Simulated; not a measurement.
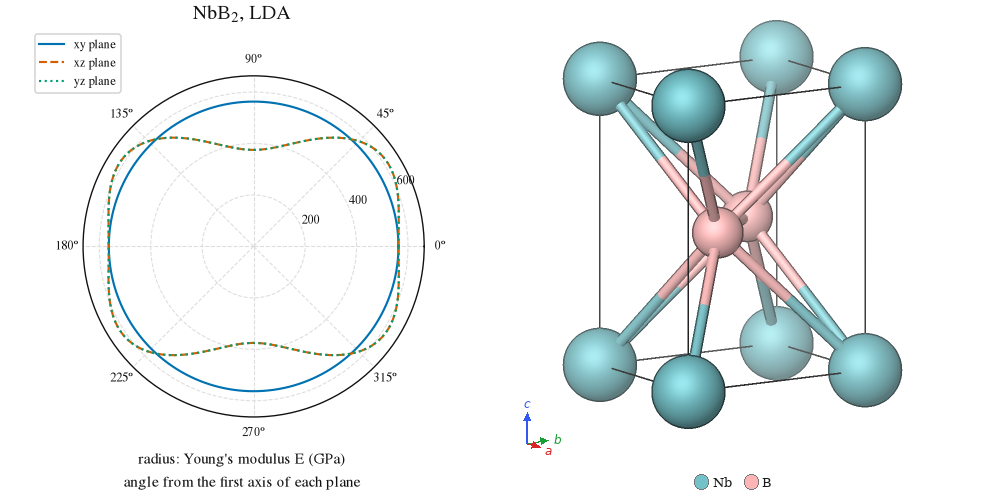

Plotted: Young's modulus as a function of direction in the xy, xz and yz planes for NbB₂, space group P6/mmm (No. 191). The cell is drawn beside the plot.

The given structure:
```
CELL_PARAMETERS angstrom
3.06544 0.00000 0.00000
-1.53272 2.65475 0.00000
0.00000 0.00000 3.26635
ATOMIC_POSITIONS crystal
Nb 0.00000 0.00000 0.00000
B 0.33333 0.66667 0.50000
B 0.66667 0.33333 0.50000
```

How it was computed, with an electronic-structure code: elastic stress-strain coefficients at zero temperature from small strains of the given cell, Voigt order xx yy zz yz xz xy, Cartesian axes of the cell vectors; plane waves with PAW datasets, Γ-centred k mesh. Level: LDA, no spin polarisation.

- wave cutoff: 420 eV
- k mesh: 18×18×14
- occupations: Fermi–Dirac
- smearing width: 0.15 eV
- ions: relaxed
- strain amplitude: 0.005

This calculation gives: bulk modulus 324.4 GPa, shear modulus 232.7 GPa, least Young's modulus over all directions 375.1 GPa and largest 613.9 GPa.

Now the cell is expanded by 1.0 % in volume, to 8.94 Å³/atom, with its shape relaxed. How do these quantities change?

The bulk modulus falls from 324.4 to 312.4 GPa (−3.7 %), the shear modulus falls from 232.7 to 226.2 GPa (−2.8 %), the least Young's modulus over all directions falls from 375.1 to 364.2 GPa (−2.9 %) and the largest falls from 613.9 to 594.9 GPa (−3.1 %). The shift of the bulk modulus amounts to a pressure derivative K′ = −d ln K/d ln V of 3.99.

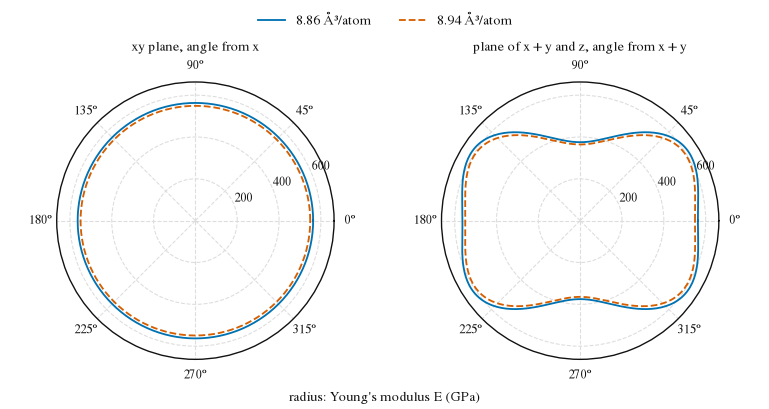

The two results together.

For both, limits of the calculation: metal sensitive to the k mesh.

Run times: two timed runs behind this (LDA elastic-constant; inputs of 3 atoms) needed 4.2 min of wall time each, on one thread of Arm Neoverse V2. Launch command: `dft run input.yaml --threads 1 --pin off --max-ram 3072MiB --backend cpu --events-out ev --progress --plain --runs-dir out`. The hosts were shared, and the program was a development build.
